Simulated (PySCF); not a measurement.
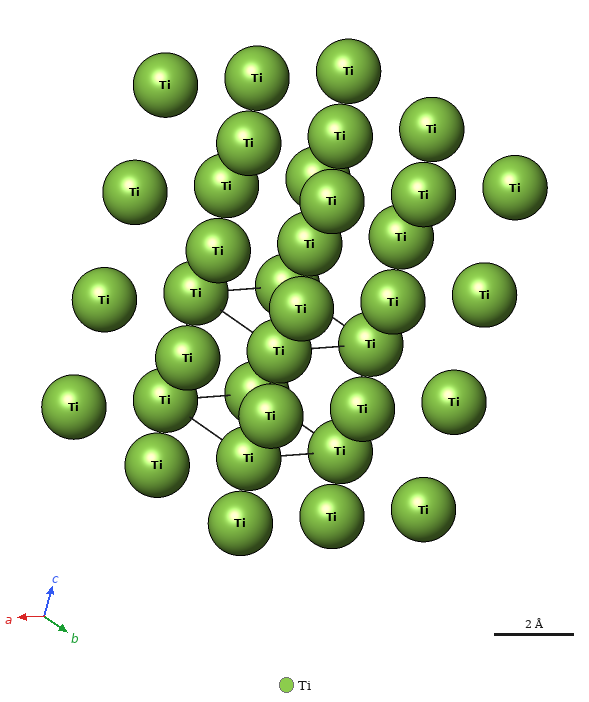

Figure 1. The input geometry (spheres-only view of the cell of the calculation, repeated 2 × 2 × 3, seen at an oblique angle). An atom can appear more than once, as a periodic image.

**Ti: converge calculation**

- system: Ti (Im-3m, 1 atom in the cell)
- method: Kohn-Sham DFT of a periodic cell in Gaussian orbitals, PBEsol, DZVP-MOLOPT-SR/GTH-PBE, no spin polarisation (PySCF 2.14.0)

The structure derives from an entry of the Crystallography Open Database. It belongs to a series of runs on one base structure; here: scf threshold = 0.0001.

## The program's output
```
Discarded 0 diffused primitive functions, 0 contracted functions
time reversal: False
k-points in IBZ                         weights
  0:  0.000000,  0.000000,  0.000000    1/27
  1:  0.666667,  0.333333, -0.000000    12/27
  2:  0.666667,  0.666667,  0.333333    6/27
  3:  0.666667,  0.666667,  0.666667    8/27

******** <class 'pyscf.pbc.scf.smearing.SmearingKsymAdaptedKRKS'> ********
method = SmearingKsymAdaptedKRKS
initial guess = minao
damping factor = 0
level_shift factor = 0
DIIS = <class 'pyscf.scf.diis.CDIIS'>
diis_start_cycle = 1
diis_space = 8
diis_damp = 0
SCF conv_tol = 0.0001
SCF conv_tol_grad = None
SCF max_cycles = 60
direct_scf = True
direct_scf_tol = 1e-13

******** PBC SCF flags ********
N kpts (BZ) = 27
N kpts (IBZ) = 4
Exchange divergence treatment (exxdiv) = ewald
    madelung (= occupied orbital energy shift) = 0.1955920583686535
    Total energy shift due to Ewald probe charge = -1/2 * Nelec*madelung = -1.17355235021
DF object = <pyscf.pbc.df.fft.FFTDF object>
XC functionals = pbesol
small_rho_cutoff = 0
Uniform grid, mesh = [39 39 39]
Set gradient conv threshold to 0.01
nelec by numeric integration = 12.000971089887276
init E= -58.2430929968191
    sigma = 0.00183747  Optimized mu = 0.498692265449  entropy = 0.737549255444
nelec by numeric integration = 12.000000000002201
    Total E(T) = -58.0747253887362  Free energy = -58.0760806133666  E0 = -58.0754030010514
cycle= 1 E= -58.0747253887362  delta_E= 0.168  |g|= 0.409  |ddm|= 4.46
    sigma = 0.00183747  Optimized mu = 0.424136842028  entropy = 1.15699680902
nelec by numeric integration = 12.000000000000197
    Total E(T) = -58.0462544855007  Free energy = -58.0483804324273  E0 = -58.047317458964
cycle= 2 E= -58.0462544855007  delta_E= 0.0285  |g|= 0.588  |ddm|= 2.11
    sigma = 0.00183747  Optimized mu = 0.470962251625  entropy = 0.607540967364
nelec by numeric integration = 12.000000000001362
    Total E(T) = -58.0928233258421  Free energy = -58.0939396641434  E0 = -58.0933814949927
cycle= 3 E= -58.0928233258421  delta_E= -0.0466  |g|= 0.0315  |ddm|= 1.33
    sigma = 0.00183747  Optimized mu = 0.467846021977  entropy = 0.607612846659
nelec by numeric integration = 12.000000000001293
    Total E(T) = -58.0929350136962  Free energy = -58.0940514840736  E0 = -58.0934932488849
cycle= 4 E= -58.0929350136962  delta_E= -0.000112  |g|= 0.000444  |ddm|= 0.0687
    sigma = 0.00183747  Optimized mu = 0.467807178213  entropy = 0.607619961277
nelec by numeric integration = 12.000000000001302
    Total E(T) = -58.0929350251414  Free energy = -58.0940515085916  E0 = -58.0934932668665
cycle= 5 E= -58.0929350251414  delta_E= -1.14e-08  |g|= 3.66e-05  |ddm|= 0.000997
    sigma = 0.00183747  Optimized mu = 0.467814576382  entropy = 0.607618653186
```

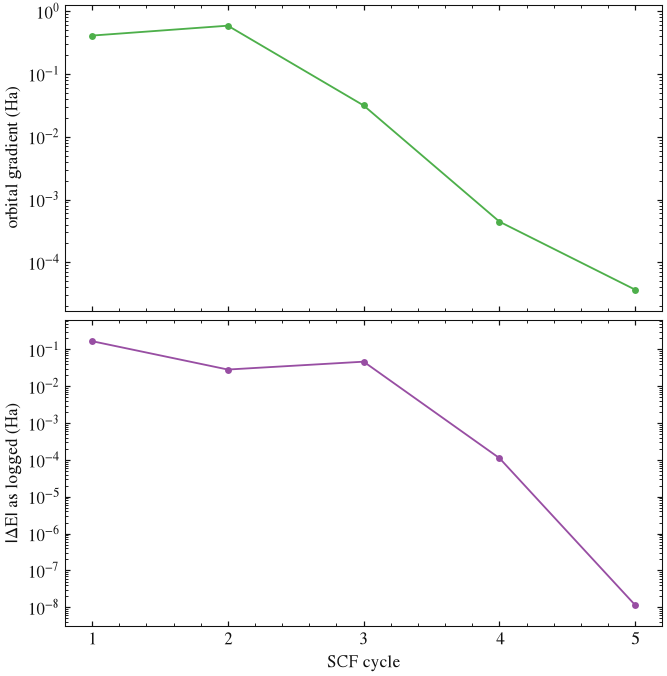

Figure 2. Convergence of the self-consistent field: orbital gradient and size of the energy change against the SCF cycle. The residual falls almost steadily, with no more than small rises.

```
nelec by numeric integration = 12.000000000001299
    Total E(T) = -58.09293502741  Free energy = -58.0940515084567  E0 = -58.0934932679334
Extra cycle  E= -58.09293502741  delta_E= -2.27e-09  |g|= 5.12e-05  |ddm|= 0.00019
converged SCF energy = -58.09293502741
levels (eV)
k  0.0000  0.0000  0.0000   -44.895 -19.297 -19.297 -19.297 6.907 13.801 13.801 13.801 15.563 15.563 40.919
k  0.6667  0.3333 -0.0000   -44.806 -19.794 -19.453 -19.300 9.738 12.747 13.157 15.417 15.768 16.046 24.362
k  0.6667  0.6667  0.3333   -44.737 -19.726 -19.630 -19.630 11.091 11.769 14.885 14.885 15.909 17.491 25.081
k  0.6667  0.6667  0.6667   -44.762 -19.747 -19.747 -19.378 11.885 12.303 12.303 15.782 15.782 20.652 20.652
Mulliken charges [-0.]
 ** Mulliken pop on meta-lowdin orthogonal AOs **
 ** Mulliken pop  **
pop of  0 Ti 3s           1.99779
pop of  0 Ti 4s           0.82728
pop of  0 Ti 5s           0.00582
pop of  0 Ti 3px          1.99950
pop of  0 Ti 3py          1.99950
pop of  0 Ti 3pz          1.99950
pop of  0 Ti 4px          0.01632
pop of  0 Ti 4py          0.01632
pop of  0 Ti 4pz          0.01632
pop of  0 Ti 3dxy         0.58140
pop of  0 Ti 3dyz         0.58140
pop of  0 Ti 3dz^2        0.65089
pop of  0 Ti 3dxz         0.58140
pop of  0 Ti 3dx2-y2      0.65089
pop of  0 Ti 4dxy         0.01372
pop of  0 Ti 4dyz         0.01372
pop of  0 Ti 4dz^2        0.01241
pop of  0 Ti 4dxz         0.01372
pop of  0 Ti 4dx2-y2      0.01241
pop of  0 Ti 4f-3         0.00133
pop of  0 Ti 4f-2         0.00001
pop of  0 Ti 4f-1         0.00191
pop of  0 Ti 4f+0         0.00045
pop of  0 Ti 4f+1         0.00191
pop of  0 Ti 4f+2         0.00278
pop of  0 Ti 4f+3         0.00133
 ** Mulliken atomic charges  **
charge of    0Ti =     -0.00000
```

The run was set up as follows.

## Input file
```python
import json
import numpy as np
from pyscf.pbc import gto, scf, dft, df

cell = gto.Cell()
cell.basis = 'DZVP-MOLOPT-SR-GTH-q12'
cell.pseudo = 'GTH-PBE-q12'
cell.fromfile('Ti.xyz')
cell.ke_cutoff = 236  # hartree
cell.exp_to_discard = 0.02
cell.precision = 1e-08
cell.space_group_symmetry = True
cell.symmorphic = False
cell.max_memory = 2940  # MB
cell.verbose = 4
cell.build()

res = {}
kpts = cell.make_kpts([3, 3, 3], space_group_symmetry=True, time_reversal_symmetry=True)
cell.space_group_symmetry = False  # the mesh holds the operations; no search on the supercells of the integral code
mf = dft.KRKS(cell, kpts, xc='pbesol')
mf = mf.multigrid_numint()
mf = mf.smearing(sigma=0.00183747, method='fermi')  # hartree
mf.conv_tol = 0.0001
mf.max_cycle = 60

mf.kernel()
res.update(converged=bool(mf.converged), e_tot=mf.e_tot, nelec=cell.nelectron, nao=cell.nao, mesh=list(map(int, cell.mesh)), a=cell.lattice_vectors().tolist(), coords=cell.atom_coords().tolist(),
           mo_energy=[np.real(x).tolist() for x in mf.mo_energy], mo_occ=[np.real(x).tolist() for x in mf.mo_occ])
res.update(e_free=mf.e_free, e_zero=mf.e_zero)
res.update(kpts=kpts.kpts_scaled_ibz.tolist(), weights=kpts.weights_ibz.tolist())
res['parts'] = {k: float(np.real(v)) for k, v in mf.scf_summary.items() if np.isscalar(v)}
json.dump(res, open('results.json', 'w'))
if not mf.converged:
    raise SystemExit('SCF not converged')

print('levels (eV)')
for i, kp in enumerate(res['kpts'][:40]):
    print('k %7.4f %7.4f %7.4f  ' % tuple(kp), ' '.join('%.3f' % (x * 27.211386) for x in res['mo_energy'][i][:11]))

mf = mf.to_khf()  # unfold to the whole mesh
kpts = mf.kpts
# Mulliken populations
dm, s = np.asarray(mf.make_rdm1()), np.asarray(mf.get_ovlp())
sites = cell.aoslice_by_atom()[:, 2:]
tot = np.einsum('kij,kji->i', dm, s).real / len(kpts)
res['mulliken'] = [cell.atom_charge(i) - tot[a0:a1].sum() for i, (a0, a1) in enumerate(sites)]
print('Mulliken charges', np.round(res['mulliken'], 5))
res['meta_lowdin'] = mf.mulliken_meta()[1].tolist()
res['done'] = True
json.dump(res, open('results.json', 'w'))
```

## File Ti.xyz
```
1
Lattice="-1.6410000000 1.6410000000 1.6410000000 1.6410000000 -1.6410000000 1.6410000000 1.6410000000 1.6410000000 -1.6410000000" Properties=species:S:1:pos:R:3 pbc="T T T"
Ti     0.0000000000      0.0000000000      0.0000000000
```

Launch command:
```bash
OMP_NUM_THREADS=2 python -u run.py > log
```

## Key numbers

| quantity | value |
| --- | --- |
| outcome | converged |
| space group (tolerance 0.01 Å) | Im-3m (229) |
| electrons treated | 12 |
| free energy | −1580.8197 eV |
| total energy | −1580.7893 eV |
| Fermi energy | 12.730 eV |
| gap on the k-point mesh | none (metallic) |
| hardware | 2 threads of Arm Neoverse V1, 24 GiB of memory available, shared host |
| wall time | 2.9 min (CPU time 5.6 min) |
| peak memory | 0.45 GiB |

## Remarks

Settings chosen away from the usual ones: scf threshold = 0.0001. The settings depart from the standard set-up of this series, which can bear on the numbers. Points of doubt noted for this run: coarse mesh.
